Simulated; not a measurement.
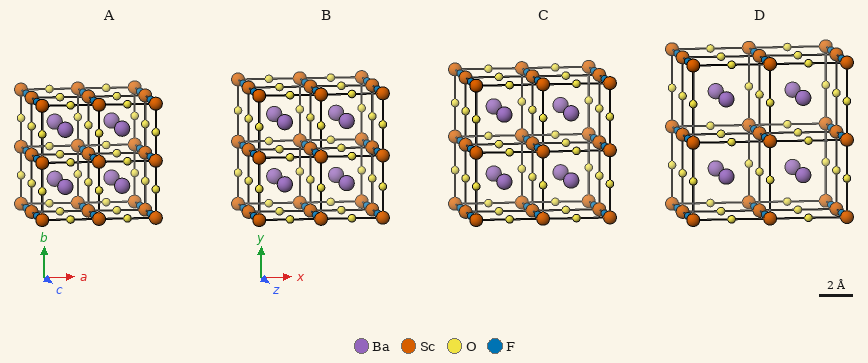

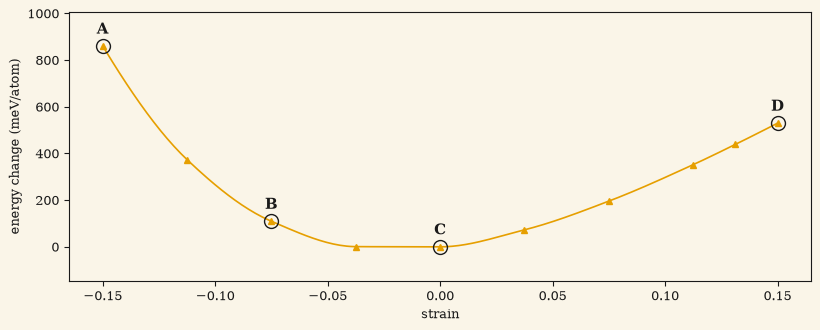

Crystalline BaScO2F (P4/mmm): the cell is strained equally along x and y, with the atoms kept at their fractional coordinates. x, y and z are the Cartesian axes of the input. The lettered frames are marked on the plot. The picture is a ball-and-stick view of the cell of the calculation, repeated 2 × 2 × 2 with one cell outlined, seen along the c axis, with a slight tilt.

The calculation used DFT PBEsol, scalar-relativistic, plane waves, PAW. Settings: plane-wave cutoff 420 eV; k-point mesh 6 × 6 × 6; occupations gaussian; smearing width 0.05 eV; no spin polarisation. Energies (free energies at the smearing named) are counted from the cell as listed in its source, which wasn't relaxed.

Read off the main features of the energy profile.

Answer. Of the computed points the lowest is at the strain 0.00, 0 meV/atom. At the ends of the scan the energy is 860 meV/atom (−0.15) and 530 meV/atom (0.15). The unrelaxed reference is under a pressure of −5.9 GPa, which tilts the curve. The distortion keeps the space group P4/mmm. At the strain −0.15 the cell of the drawing goes a 4.207 → 3.576 Å, b 4.207 → 3.576 Å.

Run times: 10 of the runs behind this (PBEsol single point; inputs of 5 atoms) needed 3.5 to 5.4 s of wall time each (median 4.4 s), on one thread (processor not recorded). The program was a development build.
